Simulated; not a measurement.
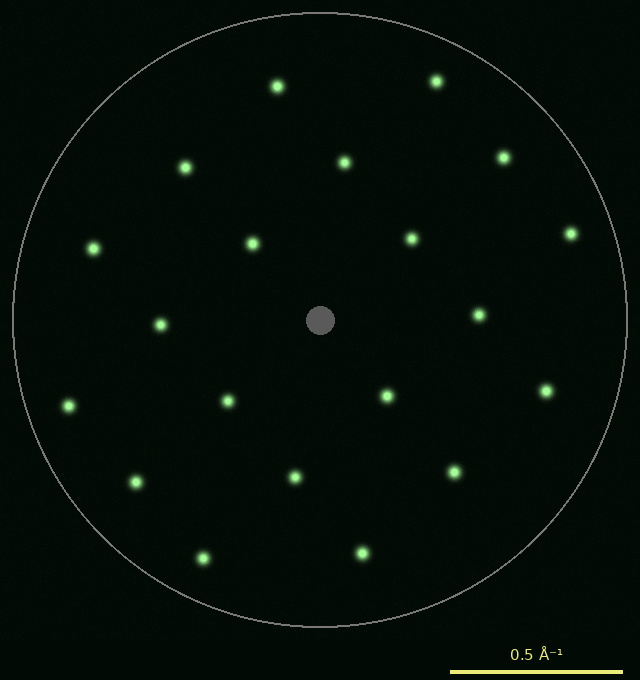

Simulated LEED pattern at 180 eV and normal incidence, from the upper face of a slab model. Spot positions follow from the surface net; brightness is a rough single-scattering estimate from the outer layers, good only for telling present from absent.

Find the real-space surface cell from the pattern.

The spots form a rectangular reciprocal net with shortest vectors 0.296 and 0.357 Å⁻¹ at 90.0°. The primitive real-space mesh has edges 2.80 and 3.38 Å at 90.0° (or its supplement) and area 9.5 Å².

The slab has composition Ga (5 atoms a cell, 8.4 Å thick). Structure: the end point of a relaxation in a fixed cell with the program, DFT PBE, scalar-relativistic, plane waves, PAW.

Cost: the PBE relaxation behind this (5 atoms in its input) took 82 s of wall time on one thread (processor not recorded). The program was a development build.
